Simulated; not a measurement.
## Run report: WSi2, single-point calculation

WSi2 (I4/mmm, 6 atoms in the cell), computed with DFT PBE, scalar-relativistic, plane waves, PAW, no spin polarisation.

The structure derives from an entry of the Crystallography Open Database. It belongs to a series of runs on one base structure; here: the same crystal in its conventional cell. Figures and captions count atoms from 1; the log counts them from 0 in places.

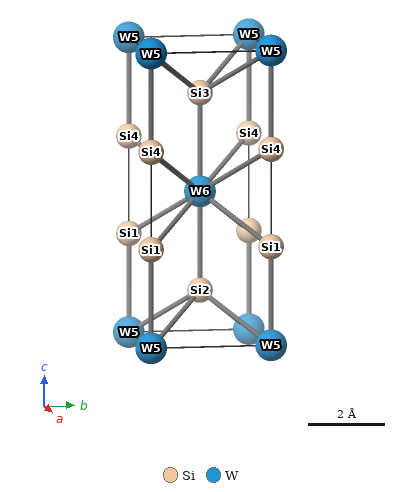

*The structure as given in the input (ball-and-stick view of the cell of the calculation, seen slightly off an axis; atoms are numbered from 1 in the order of the input). An atom can appear more than once, as a periodic image.*

The input
```yaml
crystal:
  lattice:
    - [3.2289953143, 0.0, 0.0]
    - [0.0, 3.2289953143, 0.0]
    - [0.0, 0.0, 7.8668278195]
  atoms:
    - { symbol: Si, position: [0.0, 0.0, 0.3345744057] }
    - { symbol: Si, position: [0.5, 0.5, 0.1654255943] }
    - { symbol: Si, position: [0.5, 0.5, 0.8345744057] }
    - { symbol: Si, position: [0.0, 0.0, 0.6654255943] }
    - { symbol: W, position: [0.0, 0.0, 0.0] }
    - { symbol: W, position: [0.5, 0.5, 0.5] }
basis:
  ecutwfc: 420
kpoints:
  mp_grid: { grid: [12, 12, 6] }
hamiltonian:
  xc: pbe
scf:
  occupations: { method: gaussian, width: 0.1 }
output:
  forces: true
  stress: true
  eigenvalues: true
  write_density: true
  write_potential: true
  elf: true
  volumetric_format: npy
```

Run as:
```bash
dft run input.yaml --threads 1 --pin off --max-ram 2560MiB --backend cpu --events-out ev --progress --plain --runs-dir out
```

Output
```
Engine: dft, x86_64-unknown-linux-gnu
Pseudopotentials: kind: paw
Pseudopotential: Si, paw, valence charge 4, recommended cutoff 420 eV (normal), Si.paw
Pseudopotential: W, paw, valence charge 14, recommended cutoff 420 eV (normal), W.paw
Functional definition: PBE
  parameter kappa = 0.804
  parameter beta = 0.06672455060314922
  exchange = pbe_x(kappa = kappa, mu = beta*pi^2/3)
  correlation = pbe_c(beta = beta)
Crystal: 6 atoms, lattice volume = 82.023 Å³
Basis set: ecut = 420 eV, 1587 PW (Γ), exchange–correlation on 48×48×108 points (8 copies of the dense FFT grid, shifted against one another)
Bands: 28, of which v1, the nominal top of the filled ones, is band 22 counted from 1 (21 counted from 0)
Symmetry: 32 space group operations
Space group: I4/mmm (ITA 139), of the structure as read, at distance tolerance 4.3e-5 Å
k-points: 112 of 864
Non-local potential: Si, projectors of the file, l = 0: 2, l = 1: 2, l = 2: 2
Non-local potential: W, projectors of the file, l = 0: 3, l = 1: 2, l = 2: 2, l = 3: 1
PAW form: soft (Blöchl's): semilocal exchange-correlation on the pseudo side does not see the compensation charge
PAW one-centre angular grid: Si, 110 points (default); XC on 64 Gauss nodes
PAW one-centre angular grid: W, 590 points (default); XC on 64 Gauss nodes
Initial density: superposition of atomic densities (neutral atoms: chi_scale 0, normalization atom), corrected by the library's trained network
Initial wavefunctions: pseudopotential atomic-orbital guess
Functional: x = pbe(κ = 0.804, μ = 0.2195149727645171), c = pbe(β = 0.06672455060314922)
SCF iter   1: F=—  HF=-23314.920358 eV  |F-HF|=—  |Δ(HF+E_count)|=         —  Δρ=3.43e-3  dr2=3.92e-3  ethr=1.77e-3  ⟨swp⟩=6.3  Hψ=15205  notcnv=0
preconditioner: auto → Kerker (q_TF=auto, 2.459 Å⁻¹)  [metal: Δε(μ)=0.020 eV  Ē_g=7.509 eV  σ=0.100 eV  W_gap=0.11  n_scr=18 (ndim 8)  ℏωp=21.7 eV  f_vac=0.000  D(μ)=0.70/eV (n_scr^D=2)]
SCF iter   2: F=—  HF=-23314.920690 eV  |F-HF|=—  |Δ(HF+E_count)|=   3.32e-4  Δρ=1.96e-3  dr2=1.54e-3  ethr=8.91e-6  ⟨swp⟩=2.1  Hψ=5698  notcnv=0  defer=4
SCF iter   3: F=—  HF=-23314.920964 eV  |F-HF|=—  |Δ(HF+E_count)|=   2.74e-4  Δρ=2.77e-4  dr2=9.24e-5  ethr=3.49e-6  ⟨swp⟩=2.1  Hψ=4175  notcnv=0  defer=4
SCF iter   4: F=—  HF=-23314.920973 eV  |F-HF|=—  |Δ(HF+E_count)|=   8.92e-6  Δρ=1.08e-4  dr2=7.83e-6  ethr=2.10e-7  ⟨swp⟩=2.1  Hψ=4233  notcnv=0  defer=4
SCF iter   5: F=—  HF=-23314.920973 eV  |F-HF|=—  |Δ(HF+E_count)|=   4.01e-7  Δρ=2.30e-5  dr2=7.97e-7  ethr=1.78e-8  ⟨swp⟩=2.0  Hψ=4494  notcnv=0  defer=4
SCF iter   6: F=-23314.920972 eV  HF=-23314.920972 eV  |F-HF|=3.26e-8  |Δ(HF+E_count)|=   1.35e-7  Δρ=5.49e-6  dr2=4.38e-8  ethr=2.27e-10  ⟨swp⟩=12.2  Hψ=22049  notcnv=0
SCF 1 converged in 6 iterations: F = -23314.920972 eV  dr2 = 4.38e-8
  greatest PAW one-centre occupation: 1.000 electrons in one spin orbital (limit 2), on the W atom at site 5 (counted from 0), in its partial waves of l = 0
SCF converged after 6 iterations
Free energy (F): -23314.920972 eV
Harris-Foulkes:  -23314.920972 eV  (|F-HF|=3.26e-8)
Internal energy: -23314.917394 eV  (E = F + TS)
E sigma→0 (E₀):  -23314.919183 eV
Entropy (-TS):   -0.003578 eV (-0.596 meV/atom)
Fermi energy:    16.527212 eV
--- Per-component energies (eV) ---
  E_band       = -171.205454
  E_kinetic    = 1080.302912
  E_local      = -1911.801852  (includes V_loc(G=0)·N_el)
  E_nonlocal   = 100.997274
  E_hartree    = 748.213993
  E_xc         = -763.042858
  E_vxc        = -676.117086  (∫ρ·V_xc dr)
  E_paw        = -19176.499519  (= ΣΔE_a)
  E_vpaw       = -261.023874  (= ΣTr[D̂ρ^β])
  E_aug_tail   = -0.000140  (compensation charges beyond the density's cutoff)
  E_ewald      = -3393.087205
  E_smearing   = -0.003578  (= −TS)
  E_closure    = 0.000000  (closes the sum)
  Σ components = -23314.920972   (vs F -23314.920972, Δ=0.00e0)
--- Forces (eV/Å), atoms counted from 1 ---
  atom   1  Si     0.00000000    -0.00000000    -0.00897219
  atom   2  Si     0.00000000     0.00000000     0.00897219
  atom   3  Si     0.00000000    -0.00000000    -0.00897219
  atom   4  Si     0.00000000    -0.00000000     0.00897219
  atom   5  W      0.00000000    -0.00000000     0.00000000
  atom   6  W      0.00000000     0.00000000     0.00000000
  max |Σ_I F_I| component: 1.04e-17 eV/Å
--- Stress (GPa, compression-positive) ---
        0.015230       0.000000       0.000000
       -0.000000       0.015230       0.000000
        0.000000       0.000000       0.133118
  P = ⅓ Tr σ = 0.0545 GPa (0.545 kbar)
--- Band table (eV; the first three rows and the last of 112) ---
  k-point 0: bands = ["-57.3334", "-57.3333", "-21.6369", "-21.6210", "-21.6058", "-21.6058", "-21.6047", "-21.6047", "2.5210", "4.7554", "5.5492", "9.7197", "12.7164", "12.7244", "13.2243", "13.6715", "13.6715", "13.9374", "15.6364", "15.6364", "15.9858", "15.9858", "17.0793", "17.2517", "19.1373", "19.4604", "19.5181", "19.5181"]
  k-point 1: bands = ["-57.3334", "-57.3333", "-21.6359", "-21.6221", "-21.6058", "-21.6058", "-21.6048", "-21.6048", "2.5992", "4.3132", "6.0692", "9.3847", "12.7458", "13.0401", "13.1845", "13.7343", "13.7343", "13.9987", "15.1672", "15.1672", "16.5289", "16.5289", "17.0904", "17.2397", "18.6556", "19.2859", "19.2859", "19.6066"]
  k-point 2: bands = ["-57.3334", "-57.3333", "-21.6330", "-21.6250", "-21.6056", "-21.6056", "-21.6050", "-21.6050", "2.8311", "3.7147", "6.8986", "8.6441", "12.8289", "13.0808", "13.6534", "13.9215", "13.9215", "14.1187", "14.6491", "14.6491", "17.1210", "17.2071", "17.2616", "17.2616", "18.0384", "18.6019", "18.7234", "18.7234"]
  k-point 111: bands = ["-57.3195", "-57.3195", "-21.7809", "-21.7809", "-21.7809", "-21.7809", "-21.5842", "-21.5842", "7.1075", "7.1075", "9.8448", "9.8448", "9.9798", "9.9798", "9.9798", "9.9798", "13.4683", "13.4683", "14.0792", "14.0792", "14.0792", "14.0792", "16.5158", "16.5158", "19.3890", "19.3890", "20.0262", "20.0262"]
```

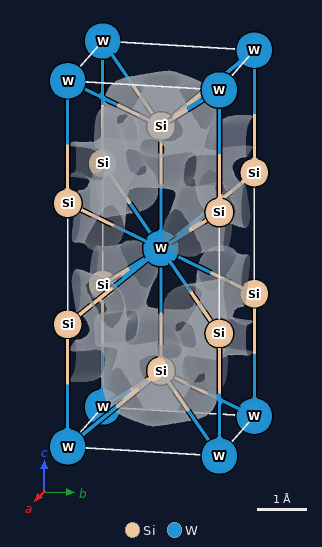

*Isosurface of the ELF at 0.55 (grey), seen slightly off an axis. Core shells and regions of very low density are left out. Sticks mark near contacts. The outline is the cell set on symmetry axes.*

Along the contacts the grid gives the following. Si–W (2.63 Å): the ELF is about 0.45 at the midpoint. The plotted fields are those of the smooth pseudo-waves, so they aren't physical inside the PAW spheres.

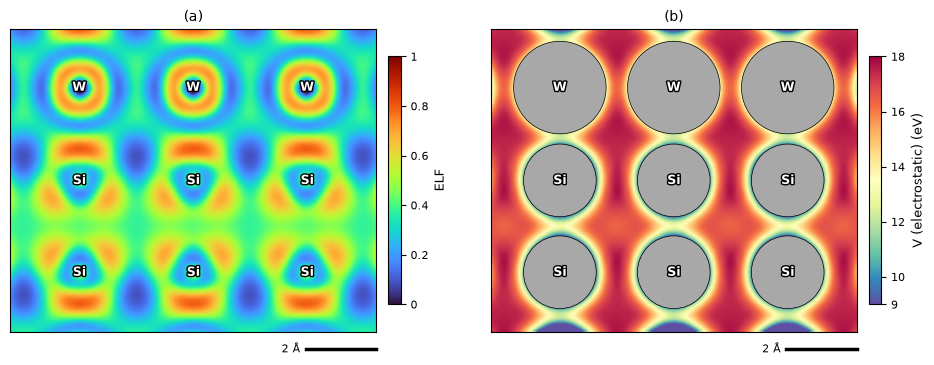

*(a) electron localisation function; (b) electrostatic potential (local pseudopotential plus Hartree) felt by an electron on the (010) plane of the conventional cell. Grey discs, where drawn, cover atomic cores.*

The section cuts through Si and W sites. Si–W (2.63 Å): the ELF is about 0.45 at the midpoint. The strong features right at W lie inside the PAW spheres (semicore, d or f shells) and say nothing about bonding. Outside the cores the potential energy rises away from the atoms and is highest about 1.6 Å from the nearest atoms; outside the discs it spans about 8 eV, and its zero is arbitrary.

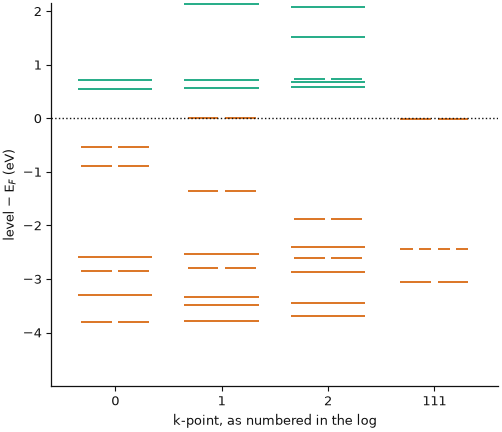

*Kohn–Sham levels near the Fermi level (dotted) at the few k-points that the log prints; levels within 0.02 eV of each other stand side by side.*

The system is metallic on the full mesh.

Results in brief

| quantity | value |
| --- | --- |
| outcome | converged |
| space group (tolerance 0.01 Å) | I4/mmm (139) |
| electrons treated | 44 |
| free energy | −23314.9210 eV |
| Fermi energy | 16.527 eV |
| gap on the k-point mesh | none (metallic) |
| pressure | 0.05 GPa |
| largest force (length of the vector) | 0.009 eV/Å |
| hardware | 1 thread of AMD EPYC (Zen 5), 32 GiB of memory available, shared host |
| wall time | 4.4 s |
| peak memory | 0.49 GiB |

Notes

Spin–orbit coupling is left out, which matters for W.
